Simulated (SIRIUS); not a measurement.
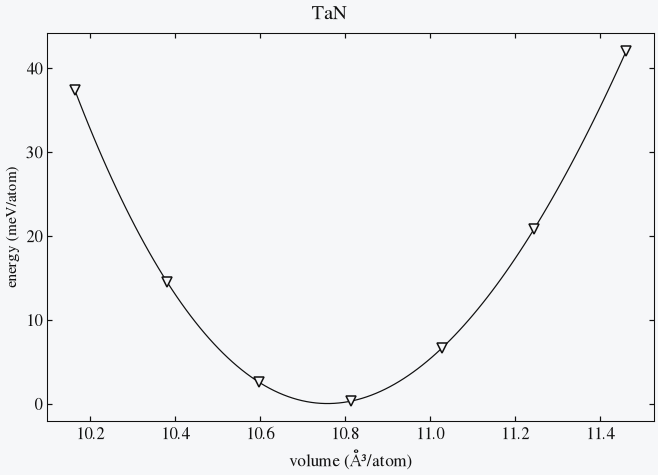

The plot gives the computed energy against volume for TaN, space group Fm-3m (No. 225).

The given structure:
```yaml
crystal:
  lattice:
    - [0.00000, 2.21132, 2.21132]
    - [2.21132, 0.00000, 2.21132]
    - [2.21132, 2.21132, 0.00000]
  atoms:
    - { symbol: Ta, position: [0.50000, 0.50000, 0.50000] }
    - { symbol: N, position: [0.00000, 0.00000, 0.00000] }
```

Computed with SIRIUS 7.10.0: plane-wave DFT, no spin polarisation; energies at scaled volumes of the given cell, shape and fractions fixed, counted from the fit's minimum, third-order Birch-Murnaghan fit. Level: PBE.

k mesh 10×10×10; occupations Fermi–Dirac; smearing width 0.05 eV; potentials dojo sr pbe 0.4.1 standard; wave cutoff 1152 eV; density cutoff 4606 eV.

This calculation gives: equilibrium volume 10.76 Å³/atom and bulk modulus 329 GPa.

Now Ta is replaced by Zr on all its sites, which gives ZrN in the same structure. What happens?

The equilibrium volume rises from 10.76 to 12.14 Å³/atom (+13 %) and the bulk modulus falls from 329 to 248 GPa (−25 %).

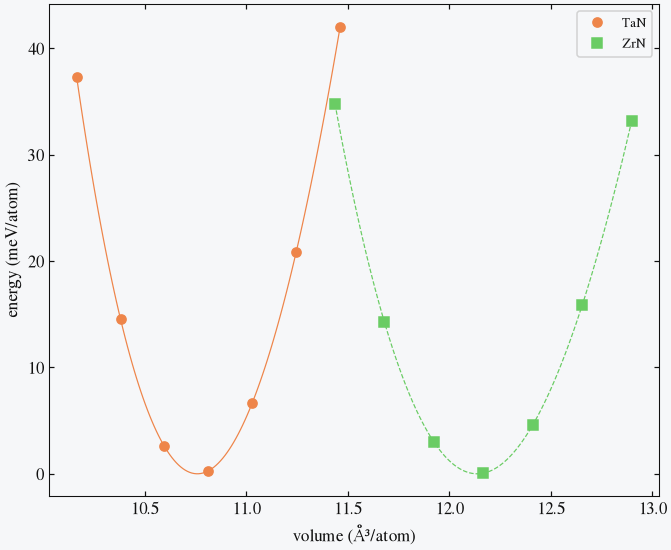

The two results together.

V0 and the bulk modulus come from third-order Birch–Murnaghan fits.

Timing: of two timed runs behind this (PBE equation of state; inputs of 2 atoms), the shorter needed 6.1 min of wall time and the longer 10 min, on one thread of Arm Neoverse N1 or Arm Neoverse V1. The hosts were shared with other jobs, which can slow a run.
